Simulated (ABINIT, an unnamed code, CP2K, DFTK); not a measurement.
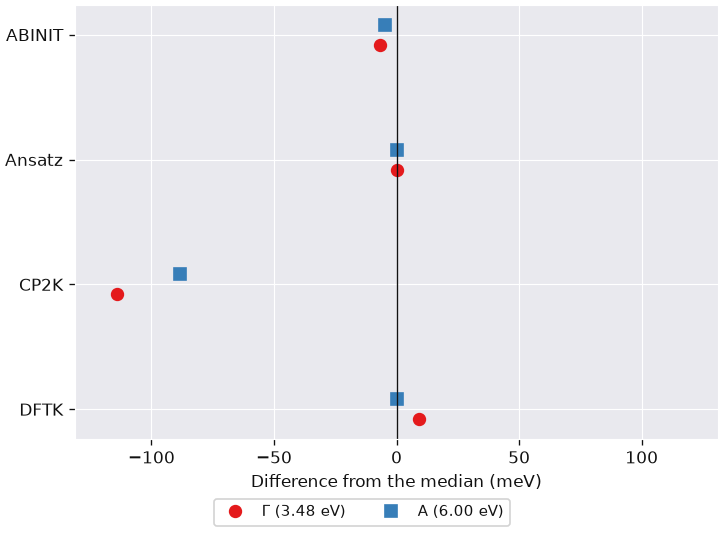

Lowest conduction level at each named k point, counted from the valence-band top at Γ, for wurtzite MgO, space group P6_3mc (No. 186), 4 atoms in the cell; a = 3.308 Å, c = 4.983 Å (hexagonal axes). Four programs ran PBE (no spin polarisation, no spin-orbit coupling) on the same cell and 9×9×6 k mesh. The plot shows each result less the median of the plane-wave runs, which the legend gives.

> What spread should one expect between these programs?

The plane-wave programs (unnamed code, ABINIT and DFTK) agree within 16 meV at these points. CP2K departs by up to −114 meV (at Γ). At a point that isn't plotted the departure is larger: +1201 meV for CP2K at K.

| program | kind | valence electrons | Γ (eV) | A (eV) |
| --- | --- | --- | --- | --- |
| DFTK | plane waves | 32 | 3.490 | 5.995 |
| CP2K | local basis | 32 | 3.367 | 5.907 |
| unnamed code | plane waves | 32 | 3.481 | 5.995 |
| ABINIT | plane waves | 32 | 3.474 | 5.990 |

Settings. dojo.nc.sr.pbe.v0_4_1.standard.upf (PBE), 1143 eV cutoff, Fermi-Dirac smearing of 0.05 eV (DFTK 0.8.2). POTENTIAL_UZH Mg GTH-PBE-q10, O GTH-PBE-q6; TZVP-MOLOPT-PBE-GTH basis, Fermi-Dirac smearing of 0.05 eV (CP2K 2026.2). Unnamed-code PAW, 420 eV cutoff, Fermi-Dirac smearing of 0.05 eV (unnamed code). JTH PAW PBE v2.0, 626 eV cutoff, Fermi-Dirac smearing of 0.05 eV (ABINIT 10.8.3 (patched build)).

LDA, GGA and most meta-GGA functionals understate gaps. The usual form of MgO is rocksalt. CP2K: the basis of atomic orbitals isn't converged, which shifts gaps and empty levels.

Wall time with 4 atoms in the input: PBE single point in the unnamed code, 4.6 s on 2 threads. The hosts were shared, and the unnamed code was a development build.
